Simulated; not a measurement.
Consider Au (interface cell).

Input

```
crystal:
  lattice:
    - [4.1581133027, 0.0, 0.0]
    - [0.0, 6.5745544028, 0.0]
    - [0.0, 0.0, 13.4491088055]
  atoms:
    - { symbol: Au, position: [0.0, 0.0, 0.0] }
    - { symbol: Au, position: [0.0, 0.6, 0.0977693689] }
    - { symbol: Au, position: [0.0, 0.4, 0.3910774757] }
    - { symbol: Au, position: [0.5, 0.3, 0.9944234223] }
    - { symbol: Au, position: [0.5, 0.9, 0.1466540534] }
    - { symbol: Au, position: [0.5, 0.1, 0.3421927912] }
    - { symbol: Au, position: [0.5, 0.7, 0.4944234223] }
    - { symbol: Au, position: [0.5, 0.5, 0.2444234223] }
    - { symbol: Au, position: [0.0, 0.2, 0.1955387379] }
    - { symbol: Au, position: [0.0, 0.8, 0.2933081068] }
    - { symbol: Au, position: [0.0, 0.6, 0.8910774757] }
    - { symbol: Au, position: [0.0, 0.4, 0.5977693689] }
    - { symbol: Au, position: [0.5, 0.9, 0.8421927912] }
    - { symbol: Au, position: [0.5, 0.1, 0.6466540534] }
    - { symbol: Au, position: [0.5, 0.5, 0.7444234223] }
    - { symbol: Au, position: [0.0, 0.2, 0.7933081068] }
    - { symbol: Au, position: [0.0, 0.8, 0.6955387379] }
    - { symbol: Au, position: [0.0, 1.0, 0.5] }
basis:
  ecutwfc: 420
kpoints:
  mp_grid: { grid: [8, 6, 3] }
hamiltonian:
  xc: pbe
scf:
  occupations: { method: gaussian, width: 0.1 }
output:
  forces: true
  stress: true
  eigenvalues: true
  populations: true
  write_density: true
  write_potential: true
  elf: true
  volumetric_format: npy
relax:
  adjacent_minimum: "off"
  f_tol: 0.02
  max_steps: 60
  cell: { fix: [a, b, alpha, beta, gamma], stress_tol: 0.1 }
```

Command:

```sh
dft run input.yaml --threads 4 --pin off --max-ram 11264MiB --backend cpu --events-out ev --progress --plain --runs-dir out
```

The fields are those of the run's last geometry, not of the input's.

Computed pressure about −2 GPa in this cell.

All numbers below come from DFT PBE, scalar-relativistic, plane waves, PAW.

Question: What will maps of the valence pseudo-density and electron localisation function show?

Answer: Au–Au (2.97 Å): the density is about 0.24 e/Å³ at the midpoint; the ELF is about 0.15 at the midpoint; no shared electron pair shows on this line.

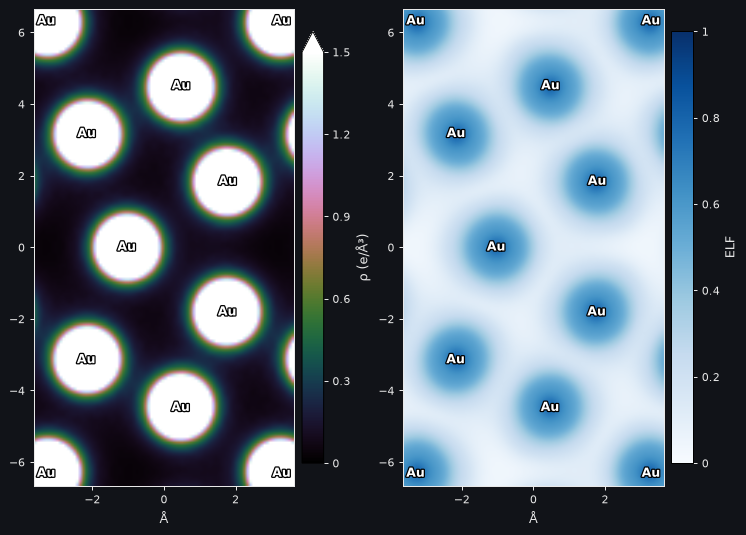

Computed valence pseudo-density and electron localisation function on the (100) plane of the calculation cell, in this order. 

In a PAW calculation such maps are meaningful between the atoms, not at the nuclei.

Cost: a run of the PBE cell relaxation behind this (18 atoms in its input) needed 9.1 min of wall time on 4 threads of Arm Neoverse V2, with a peak memory of 2.9 GiB. The host was shared, and the program was a development build.
